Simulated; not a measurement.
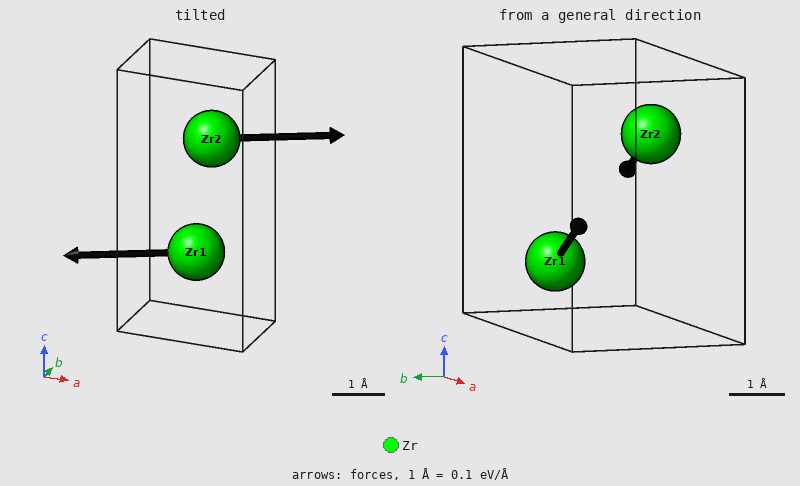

Spheres-only model, viewed slightly off an axis and from a general direction. The parallelepiped is the simulation cell. The arrows are the computed forces on the atoms.

System: Zr. Computational set-up: unnamed code, DFT PBEsol, scalar-relativistic, plane waves, PAW, wavefunction cutoff 420 eV, an 18×18×10 k-point grid, Gaussian smearing of 0.15 eV, no spin polarisation.

> Are the forces small enough to call this converged?

No. The atoms still feel forces of up to about 0.21 eV/Å, far above a usual threshold of 0.01 to 0.03 eV/Å.

> Which atom has the biggest force on it?

Zr1 and Zr2, about 0.21 eV/Å.

The structure was taken from a structure as deposited in the Crystallography Open Database. The cell was then strained or its atoms displaced on purpose. The program was used for an electronic-structure calculation on it.

Timing: the PBEsol single point behind this (2 atoms in its input) needed 51 s (wall time) on one thread of Arm Neoverse V1, with a peak memory of 0.81 GiB. The host was shared with other jobs. The program was a development build.
